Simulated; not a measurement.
**Molecular dynamics of N (part 1 of 2)**

N (P6₃/mmc, 18 atoms in the cell), computed with DFT PBEsol, scalar-relativistic, plane waves, PAW, no spin polarisation.

The structure derives from an entry of the Crystallography Open Database. It belongs to a series of runs on one base structure; here: dynamics (NVT, Langevin thermostat) at 450 K, volume × 1.01. Figures and captions count atoms from 1; the log counts them from 0 in places.

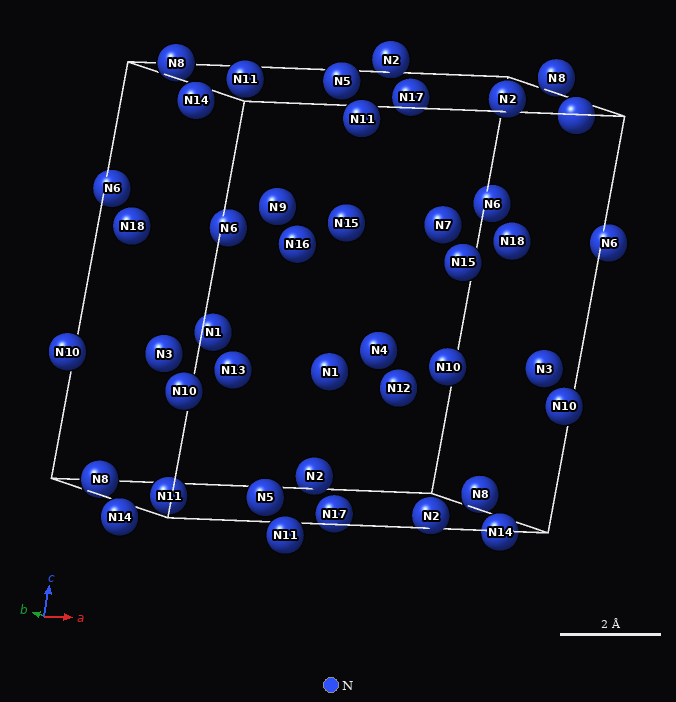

The structure as given in the input (ball-and-stick view of the cell of the calculation, seen at an oblique angle; atoms are numbered from 1 in the order of the input).

**Summary**

| quantity | value |
| --- | --- |
| outcome | finished |
| mean temperature over the second half | 1681 K |
| trajectory | 34 steps, 68 fs |
| ensemble | nvt_langevin |
| temperature in the input | 450.0 K |
| time step | 2.0 fs |
| space group of the start (tolerance 0.01 Å) | P6₃/mmc (194) |
| electrons treated | 90 |
| potential energy (free energy of the electrons) (last step) | −6694.1951 eV |
| Fermi energy (last step) | −4.177 eV |
| pressure (without the kinetic term) (last step) | −10.85 GPa |
| largest force (length of the vector) (last step) | 6.489 eV/Å |
| hardware | 4 threads of Intel Xeon (Sapphire Rapids), 64 GiB of memory available, shared host |
| wall time | 2.2 min (CPU time 7.3 min) |
| peak memory | 1.3 GiB |

**Notes**

The program warns: the SCF threshold is looser than advised for the printed stress. So short a trajectory is not equilibrated. The logged temperature at the start can lie below the typed one, since it is counted over all degrees of freedom. The mean temperature stays far from the 450 K of the thermostat over the second half: the run isn't equilibrated.

**Input file**
```yaml
crystal:
  lattice:
    - [-5.4615873331, 3.153248917, -5.9095682501]
    - [5.4615873331, 3.153248917, -5.9095682501]
    - [0.0, -6.306497834, -5.9095682501]
  atoms:
    - { symbol: "N", position: [0.3611111111, 0.0277777778, 0.3611111111] }
    - { symbol: "N", position: [0.6944444444, 0.0277777778, 0.0277777778] }
    - { symbol: "N", position: [0.0277777778, 0.3611111111, 0.3611111111] }
    - { symbol: "N", position: [0.6944444444, 0.6944444444, 0.3611111111] }
    - { symbol: "N", position: [0.3611111111, 0.3611111111, 0.0277777778] }
    - { symbol: "N", position: [0.0277777778, 0.0277777778, 0.6944444444] }
    - { symbol: "N", position: [0.6944444444, 0.3611111111, 0.6944444444] }
    - { symbol: "N", position: [0.0277777778, 0.6944444444, 0.0277777778] }
    - { symbol: "N", position: [0.3611111111, 0.6944444444, 0.6944444444] }
    - { symbol: "N", position: [0.9722222222, 0.9722222222, 0.3055555556] }
    - { symbol: "N", position: [0.3055555556, 0.9722222222, 0.9722222222] }
    - { symbol: "N", position: [0.6388888889, 0.3055555556, 0.3055555556] }
    - { symbol: "N", position: [0.3055555556, 0.6388888889, 0.3055555556] }
    - { symbol: "N", position: [0.9722222222, 0.3055555556, 0.9722222222] }
    - { symbol: "N", position: [0.6388888889, 0.9722222222, 0.6388888889] }
    - { symbol: "N", position: [0.3055555556, 0.3055555556, 0.6388888889] }
    - { symbol: "N", position: [0.6388888889, 0.6388888889, 0.9722222222] }
    - { symbol: "N", position: [0.9722222222, 0.6388888889, 0.6388888889] }
basis:
  ecutwfc: 420
kpoints:
  mp_grid: { grid: [2, 2, 2], shift: [0.5, 0.5, 0.5] }
hamiltonian:
  xc: pbesol
scf:
  occupations: { method: fermi_dirac, width: 0.05 }
  lower_state_search: "off"
  convergence: { dr2_threshold: 1.0e-07 }
output:
  forces: true
  stress: true
md:
  timestep: 2.0
  n_steps: 34
  ensemble: nvt_langevin
  temperature: 450.0
  initial_velocities: maxwell_boltzmann
  seed: 34720
  friction: 0.05
```

Launch command:
```bash
dft run input.yaml --threads 4 --pin off --max-ram 5120MiB --backend cpu --events-out ev --progress --plain --runs-dir out
```

**What the program printed**
```
Warning: md: disabling space-group detection — thermal motion breaks the input geometry's symmetry, so no spatial operation reduces the k-mesh or symmetrises the density; time reversal is kept, so that k and −k are solved as one point where they differ and the mesh holds both, and exact exchange and, on two spinor components, a DFT+U term hold to it where the run has them: on two components no moment then forms, and a state that bears one, which a typed moment (crystal.atoms[].spin; refused beside efield: under a hybrid functional) reaches, can lie lower, under hf by electronvolts; crystal.symmetry.detect: false (a key that needs symmetry detection or time reversal refuses this as the deck is read) with time_reversal: false beside it drops time reversal too
Warning: output.stress: scf.convergence.dr2_threshold = 1e-7 eV (the SCF's general default) is looser than the 1.8e-9 eV advised for a printed stress (1e-10 eV for each atom of the cell: 18). What an SCF threshold leaves in a stress goes as its square root, and in the free energy as the threshold itself, and one threshold admits the most on a small cell: of the crystals measured, under no hybrid functional and no lock of the moments, on runs that ended without the residual-converged pass, on stresses that held no estimate of that error, the worst erred by over 100 MPa in a component at 1e-7 eV an atom and by under 5 at 1e-10. Set scf.convergence.dr2_threshold to 1.8e-9 eV or tighter. The threshold is an SCF's pass mark: one that does not reach it within its budget of iterations ends unconverged, or closes short of it on a stop that the run arms, and scf.convergence.dr2_threshold's page says what that costs each kind of run
Engine: dft, x86_64-unknown-linux-gnu
Pseudopotentials: kind: paw
Pseudopotential: N, paw, valence charge 5, recommended cutoff 420 eV (normal), N.paw
Functional definition: PBEsol
  exchange = pbesol_x
  correlation = pbesol_c
Crystal: 18 atoms, lattice volume = 610.638 Å³
Basis set: ecut = 420 eV, 11971 PW (Γ), exchange–correlation on 120×120×120 points (8 copies of the dense FFT grid, shifted against one another)
Bands: 63, of which v1, the nominal top of the filled ones, is band 45 counted from 1 (44 counted from 0)
Symmetry: 1 space group operations
k-points: 4 of 8 (time reversal used)
Non-local potential: N, projectors of the file, l = 0: 2, l = 1: 2, l = 2: 1
PAW form: soft (Blöchl's): semilocal exchange-correlation on the pseudo side does not see the compensation charge
PAW frozen core: N, regenerated for the run's functional, and the local potential with it (the file was generated under x = pbe(κ = 0.804, μ = 0.2195149727645171), c = pbe(β = 0.06672455060314922))
PAW one-centre angular grid: N, 110 points (default); XC on 64 Gauss nodes
Initial density: superposition of atomic densities (neutral atoms: chi_scale 0, normalization atom), corrected by the library's trained network
Initial wavefunctions: pseudopotential atomic-orbital guess
Functional: x = pbesol(κ = 0.804, μ = 0.12345679012345678), c = pbesol(β = 0.046)
SCF iter   1: F=—  HF=-6674.781497 eV  |F-HF|=—  |Δ(HF+E_count)|=         —  Δρ=3.28e-3  dr2=5.50e-2  ethr=1.77e-3  ⟨swp⟩=5.0  Hψ=1651  notcnv=0  defer=14
automatic band count: the SCF goes on with 81 bands, as 63 were too few: the levels above may hold too much charge
preconditioner: auto → LDOS  [metal: Δε(μ)=0.041 eV  Ē_g=7.326 eV  σ=0.050 eV  W_gap=0.20  n_scr=86 (ndim 8)  ℏωp=14.3 eV  f_vac=0.036  D(μ)=83.68/eV (n_scr^D=1262)  β→1.0]
SCF iter   2: F=—  HF=-6674.764554 eV  |F-HF|=—  |Δ(HF+E_count)|=   1.69e-2  Δρ=1.13e-3  dr2=7.80e-3  ethr=6.11e-5  ⟨swp⟩=3.0  Hψ=679  notcnv=0  defer=17
SCF iter   3: F=—  HF=-6674.764543 eV  |F-HF|=—  |Δ(HF+E_count)|=   1.08e-5  Δρ=1.35e-3  dr2=6.40e-3  ethr=8.67e-6  ⟨swp⟩=1.0  Hψ=307  notcnv=0  defer=17
SCF iter   4: F=—  HF=-6674.763915 eV  |F-HF|=—  |Δ(HF+E_count)|=   6.29e-4  Δρ=6.22e-4  dr2=1.65e-3  ethr=7.11e-6  ⟨swp⟩=1.0  Hψ=307  notcnv=0  defer=17
SCF iter   5: F=—  HF=-6674.763840 eV  |F-HF|=—  |Δ(HF+E_count)|=   7.51e-5  Δρ=2.07e-4  dr2=1.47e-4  ethr=1.83e-6  ⟨swp⟩=1.0  Hψ=307  notcnv=0  defer=17
SCF iter   6: F=—  HF=-6674.763852 eV  |F-HF|=—  |Δ(HF+E_count)|=   1.20e-5  Δρ=5.04e-5  dr2=1.40e-5  ethr=1.63e-7  ⟨swp⟩=1.0  Hψ=307  notcnv=0  defer=17
SCF iter   7: F=—  HF=-6674.763446 eV  |F-HF|=—  |Δ(HF+E_count)|=   4.06e-4  Δρ=3.36e-5  dr2=4.39e-6  ethr=1.55e-8  ⟨swp⟩=2.0  Hψ=418  notcnv=0  defer=17
SCF iter   8: F=—  HF=-6674.763447 eV  |F-HF|=—  |Δ(HF+E_count)|=   1.05e-6  Δρ=5.48e-6  dr2=1.25e-7  ethr=4.88e-9  ⟨swp⟩=1.0  Hψ=307  notcnv=0  defer=17
SCF iter   9: F=-6674.763447 eV  HF=-6674.763447 eV  |F-HF|=1.77e-8  |Δ(HF+E_count)|=   3.45e-7  Δρ=4.95e-6  dr2=7.62e-8  ethr=1.11e-10  ⟨swp⟩=3.0  Hψ=755  notcnv=0
SCF 1 converged in 9 iterations: F = -6674.763447 eV  dr2 = 7.62e-8
  greatest PAW one-centre occupation: 0.859 electrons in one spin orbital (limit 2), on the N atom at site 1 (counted from 0), in its partial waves of l = 0
md step     0: t =     0.00 fs  T =   425.0 K  F+E_penalty+E_count = -6674.76344747 eV  E_kin = 0.988839 eV  P_inst = -7.2678 GPa  (9 SCF iters)
Bands: 81, of which v1, the nominal top of the filled ones, is band 45 counted from 1 (44 counted from 0)
Initial density: handed on by an earlier stage of this run
Initial wavefunctions: those handed on with the density
iter 1 solved again at ethr=1.63e-3 eV; its pass at ethr=3.10e-3 eV (dr2=1.47e0 eV) is discarded
SCF iter   1: F=—  HF=-6674.770822 eV  |F-HF|=—  |Δ(HF+E_count)|=         —  Δρ=1.15e-3  dr2=1.20e-2  ethr=1.63e-3  ⟨swp⟩=2.2  Hψ=1245  notcnv=0
preconditioner: auto → LDOS  [metal: Δε(μ)=0.037 eV  Ē_g=7.337 eV  σ=0.050 eV  W_gap=0.19  n_scr=86 (ndim 8)  ℏωp=14.3 eV  f_vac=0.040  D(μ)=84.91/eV (n_scr^D=1316)  β→1.0]
SCF iter   2: F=—  HF=-6674.770760 eV  |F-HF|=—  |Δ(HF+E_count)|=   6.27e-5  Δρ=9.52e-4  dr2=2.94e-3  ethr=1.34e-5  ⟨swp⟩=1.0  Hψ=324  notcnv=0
SCF iter   3: F=—  HF=-6674.770483 eV  |F-HF|=—  |Δ(HF+E_count)|=   2.76e-4  Δρ=3.77e-4  dr2=3.33e-4  ethr=3.27e-6  ⟨swp⟩=1.0  Hψ=324  notcnv=0
SCF iter   4: F=—  HF=-6674.770457 eV  |F-HF|=—  |Δ(HF+E_count)|=   2.64e-5  Δρ=4.51e-5  dr2=2.18e-5  ethr=3.70e-7  ⟨swp⟩=1.0  Hψ=324  notcnv=0
SCF iter   5: F=—  HF=-6674.770094 eV  |F-HF|=—  |Δ(HF+E_count)|=   3.63e-4  Δρ=3.53e-5  dr2=5.69e-6  ethr=2.43e-8  ⟨swp⟩=2.0  Hψ=435  notcnv=0
SCF iter   6: F=—  HF=-6674.770094 eV  |F-HF|=—  |Δ(HF+E_count)|=   3.37e-7  Δρ=2.99e-5  dr2=3.72e-6  ethr=6.32e-9  ⟨swp⟩=1.0  Hψ=324  notcnv=0
SCF iter   7: F=-6674.770094 eV  HF=-6674.770094 eV  |F-HF|=4.45e-8  |Δ(HF+E_count)|=   2.36e-7  Δρ=3.94e-6  dr2=8.35e-8  ethr=1.11e-10  ⟨swp⟩=3.0  Hψ=944  notcnv=0
SCF 2 converged in 7 iterations: F = -6674.770094 eV  dr2 = 8.35e-8
  greatest PAW one-centre occupation: 0.859 electrons in one spin orbital (limit 2), on the N atom at site 5 (counted from 0), in its partial waves of l = 0
md step     1: t =     2.00 fs  T =   500.6 K  F+E_penalty+E_count = -6674.77009408 eV  E_kin = 1.164702 eV  P_inst = -7.2392 GPa  (7 SCF iters)
[... from here on the SCF iterations and repeated set-up lines of each step are left out, up to the last step ...]
SCF 3 converged in 8 iterations: F = -6674.789274 eV  dr2 = 4.68e-8
md step     2: t =     4.00 fs  T =   443.6 K  F+E_penalty+E_count = -6674.78927399 eV  E_kin = 1.032103 eV  P_inst = -7.2680 GPa  (8 SCF iters)
SCF 4 converged in 8 iterations: F = -6674.816575 eV  dr2 = 4.84e-8
md step     3: t =     6.00 fs  T =   363.7 K  F+E_penalty+E_count = -6674.81657531 eV  E_kin = 0.846181 eV  P_inst = -7.3082 GPa  (8 SCF iters)
SCF 5 converged in 8 iterations: F = -6674.848956 eV  dr2 = 3.84e-8
md step     4: t =     8.00 fs  T =   401.0 K  F+E_penalty+E_count = -6674.84895636 eV  E_kin = 0.932902 eV  P_inst = -7.3023 GPa  (8 SCF iters)
SCF 6 converged in 7 iterations: F = -6674.887503 eV  dr2 = 2.11e-8
md step     5: t =    10.00 fs  T =   434.8 K  F+E_penalty+E_count = -6674.88750270 eV  E_kin = 1.011548 eV  P_inst = -7.2997 GPa  (7 SCF iters)
SCF 7 converged in 10 iterations: F = -6674.933309 eV  dr2 = 5.74e-9
md step     6: t =    12.00 fs  T =   430.0 K  F+E_penalty+E_count = -6674.93330861 eV  E_kin = 1.000459 eV  P_inst = -7.3149 GPa  (10 SCF iters)
SCF 8 converged in 9 iterations: F = -6674.987406 eV  dr2 = 3.93e-8
md step     7: t =    14.00 fs  T =   445.6 K  F+E_penalty+E_count = -6674.98740612 eV  E_kin = 1.036842 eV  P_inst = -7.3242 GPa  (9 SCF iters)
SCF 9 converged in 9 iterations: F = -6675.050261 eV  dr2 = 8.68e-8
md step     8: t =    16.00 fs  T =   474.2 K  F+E_penalty+E_count = -6675.05026089 eV  E_kin = 1.103201 eV  P_inst = -7.3306 GPa  (9 SCF iters)
SCF 10 converged in 10 iterations: F = -6675.116578 eV  dr2 = 8.77e-8
md step     9: t =    18.00 fs  T =   410.6 K  F+E_penalty+E_count = -6675.11657814 eV  E_kin = 0.955331 eV  P_inst = -7.3753 GPa  (10 SCF iters)
SCF 11 converged in 8 iterations: F = -6675.186778 eV  dr2 = 5.70e-8
md step    10: t =    20.00 fs  T =   456.0 K  F+E_penalty+E_count = -6675.18677783 eV  E_kin = 1.061025 eV  P_inst = -7.3761 GPa  (8 SCF iters)
SCF 12 converged in 10 iterations: F = -6675.270281 eV  dr2 = 1.58e-8
md step    11: t =    22.00 fs  T =   478.6 K  F+E_penalty+E_count = -6675.27028099 eV  E_kin = 1.113584 eV  P_inst = -7.3895 GPa  (10 SCF iters)
SCF 13 converged in 10 iterations: F = -6675.368649 eV  dr2 = 5.05e-9
md step    12: t =    24.00 fs  T =   398.0 K  F+E_penalty+E_count = -6675.36864920 eV  E_kin = 0.926119 eV  P_inst = -7.4488 GPa  (10 SCF iters)
SCF 14 converged in 9 iterations: F = -6675.476577 eV  dr2 = 1.54e-8
md step    13: t =    26.00 fs  T =   435.2 K  F+E_penalty+E_count = -6675.47657705 eV  E_kin = 1.012609 eV  P_inst = -7.4625 GPa  (9 SCF iters)
SCF 15 converged in 9 iterations: F = -6675.603851 eV  dr2 = 4.09e-8
md step    14: t =    28.00 fs  T =   486.2 K  F+E_penalty+E_count = -6675.60385051 eV  E_kin = 1.131262 eV  P_inst = -7.4757 GPa  (9 SCF iters)
SCF 16 converged in 10 iterations: F = -6675.749422 eV  dr2 = 1.51e-8
md step    15: t =    30.00 fs  T =   446.9 K  F+E_penalty+E_count = -6675.74942166 eV  E_kin = 1.039905 eV  P_inst = -7.5304 GPa  (10 SCF iters)
SCF 17 converged in 9 iterations: F = -6675.903883 eV  dr2 = 7.02e-8
md step    16: t =    32.00 fs  T =   433.6 K  F+E_penalty+E_count = -6675.90388318 eV  E_kin = 1.008881 eV  P_inst = -7.5764 GPa  (9 SCF iters)
SCF 18 converged in 10 iterations: F = -6676.085821 eV  dr2 = 8.08e-9
md step    17: t =    34.00 fs  T =   568.0 K  F+E_penalty+E_count = -6676.08582119 eV  E_kin = 1.321482 eV  P_inst = -7.5691 GPa  (10 SCF iters)
SCF 19 converged in 9 iterations: F = -6676.304715 eV  dr2 = 3.31e-8
md step    18: t =    36.00 fs  T =   636.8 K  F+E_penalty+E_count = -6676.30471549 eV  E_kin = 1.481583 eV  P_inst = -7.5971 GPa  (9 SCF iters)
SCF 20 converged in 10 iterations: F = -6676.552934 eV  dr2 = 8.72e-9
md step    19: t =    38.00 fs  T =   670.1 K  F+E_penalty+E_count = -6676.55293419 eV  E_kin = 1.559008 eV  P_inst = -7.6456 GPa  (10 SCF iters)
SCF 21 converged in 9 iterations: F = -6676.825080 eV  dr2 = 8.77e-8
md step    20: t =    40.00 fs  T =   699.3 K  F+E_penalty+E_count = -6676.82507989 eV  E_kin = 1.627099 eV  P_inst = -7.7005 GPa  (9 SCF iters)
SCF 22 converged in 10 iterations: F = -6677.138217 eV  dr2 = 1.20e-8
md step    21: t =    42.00 fs  T =   820.2 K  F+E_penalty+E_count = -6677.13821695 eV  E_kin = 1.908278 eV  P_inst = -7.7272 GPa  (10 SCF iters)
SCF 23 converged in 10 iterations: F = -6677.509519 eV  dr2 = 2.52e-8
md step    22: t =    44.00 fs  T =   842.8 K  F+E_penalty+E_count = -6677.50951943 eV  E_kin = 1.960933 eV  P_inst = -7.8068 GPa  (10 SCF iters)
SCF 24 converged in 10 iterations: F = -6677.963976 eV  dr2 = 2.55e-8
md step    23: t =    46.00 fs  T =  1068.0 K  F+E_penalty+E_count = -6677.96397612 eV  E_kin = 2.484885 eV  P_inst = -7.8212 GPa  (10 SCF iters)
SCF 25 converged in 10 iterations: F = -6678.523359 eV  dr2 = 3.27e-8
md step    24: t =    48.00 fs  T =  1201.7 K  F+E_penalty+E_count = -6678.52335945 eV  E_kin = 2.796030 eV  P_inst = -7.8943 GPa  (10 SCF iters)
SCF 26 converged in 10 iterations: F = -6679.172778 eV  dr2 = 1.59e-8
md step    25: t =    50.00 fs  T =  1349.2 K  F+E_penalty+E_count = -6679.17277823 eV  E_kin = 3.139112 eV  P_inst = -7.9783 GPa  (10 SCF iters)
SCF 27 converged in 11 iterations: F = -6679.906152 eV  dr2 = 9.57e-9
md step    26: t =    52.00 fs  T =  1486.3 K  F+E_penalty+E_count = -6679.90615210 eV  E_kin = 3.458041 eV  P_inst = -8.0803 GPa  (11 SCF iters)
SCF 28 converged in 10 iterations: F = -6680.786345 eV  dr2 = 9.90e-8
md step    27: t =    54.00 fs  T =  1710.5 K  F+E_penalty+E_count = -6680.78634457 eV  E_kin = 3.979881 eV  P_inst = -8.1715 GPa  (10 SCF iters)
SCF 29 converged in 10 iterations: F = -6681.829433 eV  dr2 = 7.16e-8
```
